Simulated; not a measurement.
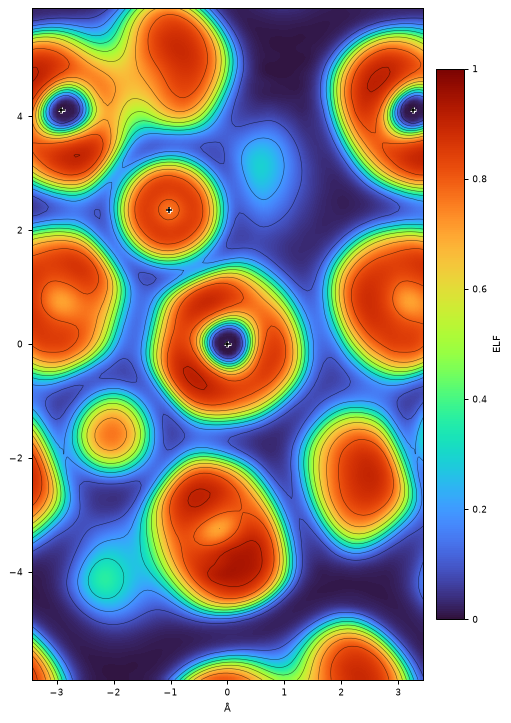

The ELF on a plane through atoms (crosses mark nuclei in the plane).

All numbers below come from DFT PBEsol, scalar-relativistic, plane waves, PAW.

Candidates:
A. HfS3, a = 6.17 Å, b = 6.17 Å, c = 9.08 Å, α = 84.22°, β = 84.22°, γ = 70.60°. Space group P2₁/m; a cell that goes back to a database of computed crystals (as listed there, or changed since), not necessarily the ambient phase.
B. Al2Ru, a = 4.70 Å, b = 7.98 Å, c = 8.77 Å, α = 90.00°, β = 90.00°, γ = 90.00°. Space group Fddd; a cell that goes back to a database of computed crystals (as listed there, or changed since), not necessarily the ambient phase; computed without spin polarisation.
C. Co (slab), a = 2.46 Å, b = 2.46 Å, c = 24.94 Å, α = 90.00°, β = 90.00°, γ = 120.00°. Relaxed with some atoms or directions held in place (force components of up to 0.3 eV/Å remain); spin-polarised.

### Which system is this?

Candidate A: HfS3 on the (101̄) plane of the calculation cell, which holds Hf and S. Hf–S (2.57 Å): the ELF peaks at about 0.90 in the valence shell of S, 0.8 Å from its nucleus, and is about 0.45 at the midpoint.

Wall times: PBEsol cell relaxation (2 runs, 6 to 16 atoms), 29 s to 1.9 min each; PBEsol relaxation (5 atoms), 2 min. They ran on 2 threads of various Arm Neoverse and Intel Xeon processors. This isn't a like-for-like benchmark. The hosts were shared with other jobs. The program was a development build.
